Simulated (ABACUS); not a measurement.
Band-structure run, with input and output: TaS₂ (part 1 of 2)

TaS₂ (P-3m1, 3 atoms in the cell), computed with Kohn-Sham DFT of a periodic cell, LDA, GBRV ultrasoft 1.5 LDA, no spin polarisation (ABACUS 3.10.1).

The structure derives from an entry of the Crystallography Open Database.

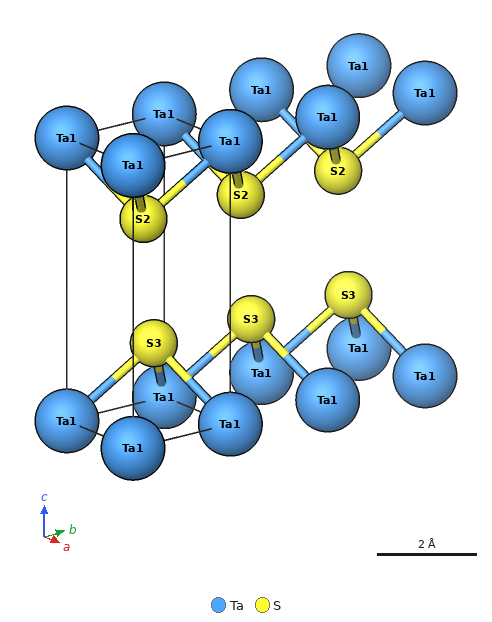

The structure as given in the input (ball-and-stick view of the cell of the calculation, repeated 1 × 3 × 1, seen slightly off an axis; atoms are numbered from 1 in the order of the input).

**Input**
```
INPUT_PARAMETERS
suffix              TaS2
calculation         scf
basis_type          pw
pseudo_dir          ./
latname             hexagonal
symmetry            1
dft_functional      pz
ecutwfc             40
pseudo_rcut         10
nspin               1
nbands              23
ks_solver           dav
smearing_method     fd
smearing_sigma      0.00367493
scf_thr             1e-08
scf_nmax            100
mixing_type         broyden
mixing_beta         0.7
cal_force           1
cal_stress          1
ecutrho             320
out_chg             1
kpar                4
```

**File STRU**
```
ATOMIC_SPECIES
Ta 180.9479 ta_lda_v1.uspp.F.UPF
S 32.0600 s_lda_v1.4.uspp.F.UPF

LATTICE_CONSTANT
6.3305825175

LATTICE_PARAMETERS
1.7492537313

ATOMIC_POSITIONS
Direct

Ta
0.0
1
0.0000000000 0.0000000000 0.0000000000 1 1 1

S
0.0
2
0.6666666667 0.3333333333 0.7500000000 1 1 1
0.3333333333 0.6666666667 0.2500000000 1 1 1
```

**File KPT**
```
K_POINTS
0
Gamma
7 7 4 0 0 0
```

Run on 4 threads of AMD EPYC (Zen 3), 16 GiB of memory available, shared host.

Launch command:
```bash
OMP_NUM_THREADS=1 mpirun -np 4 abacus > log
```

**The program's output**
```
ABACUS v3.10.1

               Atomic-orbital Based Ab-initio Computation at UStc

 ------------------------------------------------------------------------------------

 READING GENERAL INFORMATION
                           global_out_dir = OUT.TaS2/
                           global_in_card = INPUT
                               pseudo_dir = ./
                              orbital_dir =
                                    DSIZE = 4
                                    GSIZE = 1

 READING UNITCELL INFORMATION
                                    ntype = 2
                  lattice constant (Bohr) = 6.33058
              lattice constant (Angstrom) = 3.35

 READING ATOM TYPE 1
                               atom label = Ta
                      L=0, number of zeta = 1
                      L=1, number of zeta = 1
                      L=2, number of zeta = 1
             number of atom for this type = 1

 READING ATOM TYPE 2
                               atom label = S
                      L=0, number of zeta = 1
                      L=1, number of zeta = 1
                      L=2, number of zeta = 1
             number of atom for this type = 2

                        TOTAL ATOM NUMBER = 3
DIRECT COORDINATES
    atom                   x                   y                   z     mag                  vx                  vy                  vz
taud_Ta1            0.0000000000        0.0000000000        0.0000000000  0.0000        0.0000000000        0.0000000000        0.0000000000
taud_S1            0.6666666667        0.3333333333        0.7500000000  0.0000        0.0000000000        0.0000000000        0.0000000000
taud_S2            0.3333333333        0.6666666667        0.2500000000  0.0000        0.0000000000        0.0000000000        0.0000000000

                          Volume (Bohr^3) = 384.339
                             Volume (A^3) = 56.9531

 Lattice vectors: (Cartesian coordinate: in unit of a_0)
                   +1                  +0                  +0
                 -0.5           +0.866025                  +0
                   +0                  +0            +1.74925
 Reciprocal vectors: (Cartesian coordinate: in unit of 2 pi/a_0)
                   +1            +0.57735                  -0
                   -0             +1.1547                  -0
                   +0                  -0           +0.571672
 The esolver type has been set to : ksdft_pw

                PAO radial cut off (Bohr) = 10

 Read in pseudopotential file is ta_lda_v1.uspp.F.UPF
                     pseudopotential type = US
          exchange-correlation functional = PZ
                 nonlocal core correction = 1
                        valence electrons = 13
                                     lmax = 3
                           number of zeta = 5
                     number of projectors = 7
                           L of projector = 0
                           L of projector = 0
                           L of projector = 1
                           L of projector = 1
                           L of projector = 2
                           L of projector = 2
                           L of projector = 3
                PAO radial cut off (Bohr) = 10

 Read in pseudopotential file is s_lda_v1.4.uspp.F.UPF
                     pseudopotential type = US
          exchange-correlation functional = PZ
                 nonlocal core correction = 1
                        valence electrons = 6
                                     lmax = 2
                           number of zeta = 2
                     number of projectors = 6
                           L of projector = 0
                           L of projector = 0
                           L of projector = 1
                           L of projector = 1
                           L of projector = 2
                           L of projector = 2
     initial pseudo atomic orbital number = 21

 SETUP THE ELECTRONS NUMBER
            electron number of element Ta = 13
      total electron number of element Ta = 13
             electron number of element S = 6
       total electron number of element S = 12
            AUTOSET number of electrons:  = 25
                           occupied bands = 13
                                   NBANDS = 23
                                   NLOCAL = 27

%%%%%%%%%%%%%%%%%%%%%%%%%%%%%%%%%%%%%%%%%%%%%%%%%%%%%%%%%%%%%%%%%%%%%%%%%%%%%%%%%%%%%%%%%%%%%%%%%%%%%%%%%%
 Warning: the number of valence electrons in pseudopotential > 5 for Ta: [Xe] 4f14 5d3 6s2
 Pseudopotentials with additional electrons can yield (more) accurate outcomes, but may be less efficient.
 If you're confident that your chosen pseudopotential is appropriate, you can safely ignore this warning.
%%%%%%%%%%%%%%%%%%%%%%%%%%%%%%%%%%%%%%%%%%%%%%%%%%%%%%%%%%%%%%%%%%%%%%%%%%%%%%%%%%%%%%%%%%%%%%%%%%%%%%%%%%

 SETUP THE PLANE WAVE BASIS
 energy cutoff for charge/potential (unit:Ry) = 160
            fft grid for charge/potential = [ 25, 25, 45 ]
                        fft grid division = [ 1, 1, 1 ]
        big fft grid for charge/potential = [ 40, 40, 64 ]
                                     nbxx = 102400
                                     nrxx = 28125

 SETUP PLANE WAVES FOR CHARGE/POTENTIAL
                    number of plane waves = 13155
                         number of sticks = 439

 PARALLEL PW FOR CHARGE/POTENTIAL
     PROC   COLUMNS(POT)             PW
        1            439          13155
 --------------- sum -------------------
        1            439          13155
                            number of |g| = 703
                                  max |g| = 162.176
                                  min |g| = 0

 energy cutoff for dense charge/potential (unit:Ry) = 320
      fft grid for dense charge/potential = [ 40, 40, 64 ]
                                     nrxx = 102400

 SETUP PLANE WAVES FOR dense CHARGE/POTENTIAL
                    number of plane waves = 37071
                         number of sticks = 877

 PARALLEL PW FOR dense CHARGE/POTENTIAL
     PROC   COLUMNS(POT)             PW
        1            877          37071
 --------------- sum -------------------
        1            877          37071
                            number of |g| = 1766
                                  max |g| = 324.681
                                  min |g| = 0

----------- Double Check Mixing Parameters Begin ------------
mixing_type: broyden
mixing_beta: 0.7
mixing_gg0: 1
mixing_gg0_min: 0.1
mixing_ndim: 8
----------- Double Check Mixing Parameters End ------------

 LATTICE VECTORS: (CARTESIAN COORDINATE: IN UNIT OF A0)
                   +1                  +0                  +0
                 -0.5           +0.866025                  +0
                   +0                  +0            +1.74925
                       right hand lattice = 1
                                   NORM_A = 1
                                   NORM_B = 1
                                   NORM_C = 1.74925
                           ALPHA (DEGREE) = 90
                           BETA  (DEGREE) = 90
                           GAMMA (DEGREE) = 120

 The lattice vectors have been changed (STRU_SIMPLE.cif)

(for optimal symmetric configuration:)
                             BRAVAIS TYPE = 4
                     BRAVAIS LATTICE NAME = 04. Hexagonal cell
                                    ibrav = 4
                                    IBRAV = 4
                                  BRAVAIS = HEXAGONAL CELL
                       LATTICE CONSTANT A = 1
                                C/A RATIO = 1.74925
Original cell was already a primitive cell.
                        ROTATION MATRICES = 24
              PURE POINT GROUP OPERATIONS = 12
                   SPACE GROUP OPERATIONS = 12
                                       C2 = 3
                                       C3 = 2
                                       C4 = 0
                                       C6 = 0
                                       S1 = 3
                                       S3 = 0
                                       S4 = 0
                                       S6 = 2
                              POINT GROUP = D_3d
                                       C2 = 3
                                       C3 = 2
                                       C4 = 0
                                       C6 = 0
                                       S1 = 3
                                       S3 = 0
                                       S4 = 0
                                       S6 = 2
               POINT GROUP IN SPACE GROUP = D_3d

 SETUP K-POINTS
                                    nspin = 1
                   Input type of k points = Monkhorst-Pack(Gamma)
                                   nkstot = 196
                       right hand lattice = 1
(for reciprocal lattice: )
                             BRAVAIS TYPE = 4
                     BRAVAIS LATTICE NAME = 04. Hexagonal cell
                                    ibrav = 4
                       right hand lattice = 1
(for k-lattice: )
                             BRAVAIS TYPE = 4
                     BRAVAIS LATTICE NAME = 04. Hexagonal cell
                                    ibrav = 4
                       right hand lattice = 1
                        ROTATION MATRICES = 24
                               nkstot_ibz = 28
K-POINTS REDUCTION ACCORDING TO SYMMETRY
     IBZ    DIRECT_X    DIRECT_Y    DIRECT_Z  WEIGHT  ibz2bz
       1  0.00000000  0.00000000  0.00000000  0.0051       0
       2 -0.14285714  0.14285714  0.00000000  0.0306       1
       3 -0.28571429  0.28571429  0.00000000  0.0306       2
       4 -0.42857143  0.42857143  0.00000000  0.0306       3
       5 -0.14285714  0.28571429  0.00000000  0.0306       8
       6 -0.28571429  0.42857143  0.00000000  0.0612       9
       7  0.42857143  0.42857143  0.00000000  0.0306      10
       8  0.42857143  0.28571429  0.00000000  0.0306      16
       9  0.00000000  0.00000000  0.25000000  0.0102      49
      10 -0.14285714  0.14285714  0.25000000  0.0306      50
      11 -0.28571429  0.28571429  0.25000000  0.0306      51
      12 -0.42857143  0.42857143  0.25000000  0.0306      52
      13  0.42857143 -0.42857143  0.25000000  0.0306      53
      14  0.28571429 -0.28571429  0.25000000  0.0306      54
      15  0.14285714 -0.14285714  0.25000000  0.0306      55
      16 -0.14285714  0.28571429  0.25000000  0.0612      57
      17 -0.28571429  0.42857143  0.25000000  0.0612      58
      18  0.42857143  0.42857143  0.25000000  0.0612      59
      19  0.42857143 -0.28571429  0.25000000  0.0612      60
      20  0.42857143  0.28571429  0.25000000  0.0612      65
      21  0.00000000  0.00000000  0.50000000  0.0051      98
      22 -0.14285714  0.14285714  0.50000000  0.0306      99
      23 -0.28571429  0.28571429  0.50000000  0.0306     100
      24 -0.42857143  0.42857143  0.50000000  0.0306     101
      25 -0.14285714  0.28571429  0.50000000  0.0306     106
      26 -0.28571429  0.42857143  0.50000000  0.0612     107
      27  0.42857143  0.42857143  0.50000000  0.0306     108
      28  0.42857143  0.28571429  0.50000000  0.0306     114

                               nkstot now = 28
[... K-POINTS DIRECT COORDINATES: 28 rows ...]

           k-point number in this process = 7
       minimum distributed K point number = 7
[... stars of the k points ...]

[... K-POINTS CARTESIAN COORDINATES: 7 rows ...]

[... K-POINTS DIRECT COORDINATES: 7 rows ...]

 SETUP PLANE WAVES FOR WAVE FUNCTIONS
     energy cutoff for wavefunc (unit:Ry) = 40
              fft grid for wave functions = [ 25, 25, 45 ]
                    number of plane waves = 2383
                         number of sticks = 151

 PARALLEL PW FOR WAVE FUNCTIONS
     PROC   COLUMNS(POT)             PW
        1            151           2383
 --------------- sum -------------------
        1            151           2383

 SETUP NONLOCAL PSEUDOPOTENTIALS IN PLANE WAVE BASIS
 Ta non-local projectors:
 projector 1 L=0
 projector 2 L=0
 projector 3 L=1
 projector 4 L=1
 projector 5 L=2
 projector 6 L=2
 projector 7 L=3
 S non-local projectors:
 projector 1 L=0
 projector 2 L=0
 projector 3 L=1
 projector 4 L=1
 projector 5 L=2
 projector 6 L=2
      TOTAL NUMBER OF NONLOCAL PROJECTORS = 61

 Init Non-Local PseudoPotential table :
 Init Non-Local-Pseudopotential done.

                                     npwx = 1651

 Make real space PAO into reciprocal space.
       max mesh points in Pseudopotential = 743
     dq(describe PAO in reciprocal space) = 0.01
                                    max q = 763

 number of pseudo atomic orbitals for Ta is 5
WARNING: norm of atomic wavefunction # 3 of atomic type Ta is 0.99994, renormalized
WARNING: norm of atomic wavefunction # 4 of atomic type Ta is 0.999863, renormalized
WARNING: norm of atomic wavefunction # 5 of atomic type Ta is 0.989535, renormalized

 number of pseudo atomic orbitals for S is 2
WARNING: norm of atomic wavefunction # 2 of atomic type S is 0.999996, renormalized

 -------------------------------------------
 SELF-CONSISTENT
 -------------------------------------------
                                 init_chg = atomic

 PW ALGORITHM --------------- ION=   1  ELEC=   1--------------------------------

 Notice: Threshold on eigenvalues was too large.
 hsover_error=0.25 > DRHO=0.125886
 Origin diag ethr = 0.01
 New diag ethr = 0.000503545

 Density error is 0.125145088018
                          Error Threshold = 0.000503545055338
----------------------------------------------------------
     Energy           Rydberg                 eV
----------------------------------------------------------
 E_KohnSham     -190.3006031420      -2589.1725355676
 E_Harris       -191.1275054511      -2600.4231186612
 E_Fermi        0.7697723906         10.4732906749
----------------------------------------------------------
```
